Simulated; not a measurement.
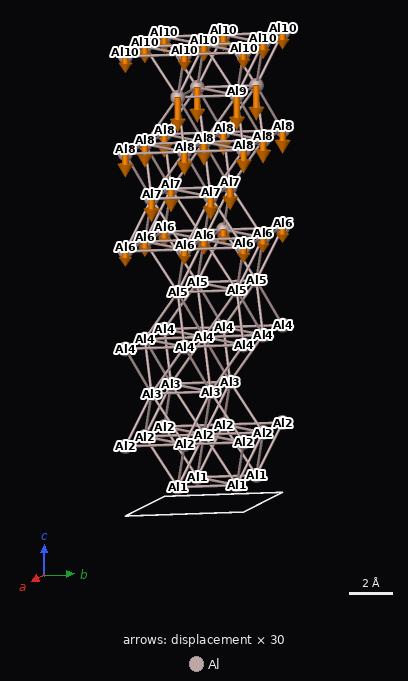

A constrained relaxation of a slab of composition Al. The starting structure is drawn; orange arrows show the displacements, 30 times their true length.

Style: ball-and-stick. Shown: the 2 × 2 repeat of the cell, outlined in the plane, without the vacuum, slightly off an axis.

5 atoms are held fixed.

Computed with DFT PBEsol, scalar-relativistic, plane waves, PAW; settings changed.

The input:
```yaml
crystal:
  lattice:
    - [2.8362844919, 0.0, 0.0]
    - [-1.4181422459, 2.4562944223, 0.0]
    - [0.0, 0.0, 37.9748362738]
  atoms:
    - { symbol: Al, position: [0.3333333333, 0.6666666667, 0.2238324331] }
    - { symbol: Al, position: [0.0, 0.0, 0.2852030035] }
    - { symbol: Al, position: [0.6666666667, 0.3333333333, 0.3465735739] }
    - { symbol: Al, position: [0.0, 0.0, 0.4079441444] }
    - { symbol: Al, position: [0.3333333333, 0.6666666667, 0.4693147148] }
    - { symbol: Al, position: [0.0, 0.0, 0.5306852852] }
    - { symbol: Al, position: [0.6666666667, 0.3333333333, 0.5920558556] }
    - { symbol: Al, position: [0.0, 0.0, 0.6534264261] }
    - { symbol: Al, position: [0.3333333333, 0.6666666667, 0.7147969965] }
    - { symbol: Al, position: [0.0, 0.0, 0.7761675669] }
basis:
  ecutwfc: 420
kpoints:
  mp_grid: { grid: [12, 12, 1] }
hamiltonian:
  xc: pbesol
scf:
  occupations: { method: gaussian, width: 0.1 }
  mixing: { algorithm: msr1, beta: 0.05 }
output:
  forces: true
  eigenvalues: true
relax:
  adjacent_minimum: "off"
  f_tol: 0.03
  max_steps: 70
  constraints: [{ sites: [0, 1, 2, 3, 4] }]
efield:
  axis: 3
  dipole_correction: true
  ramp_width: 0.04
```

Command:
```bash
dft run input.yaml --threads 1 --pin off --max-ram 2560MiB --backend cpu --events-out ev --progress --plain --runs-dir out
```

What did the optimiser do to the structure, and how much energy did it gain?

Over 2 geometry steps the energy falls by 2.7 meV per cell of the calculation. Largest force component left free by the constraints: 0.13 eV/Å at the start, 0.0032 eV/Å at the end. Al9 moves most: 0.057 Å along the normal (−c). The lattice vectors keep their values. Some distances before and after: Al9–Al10 2.848 → 2.873 Å, Al5–Al6 2.848 → 2.828 Å, Al6–Al7 2.848 → 2.838 Å.

Timing: a run of the calculation behind this (10 atoms in its input) took 81 s on one thread of Arm Neoverse N1, with a peak memory of 0.43 GiB. The host was shared, so the time is rough. The program was a development build.
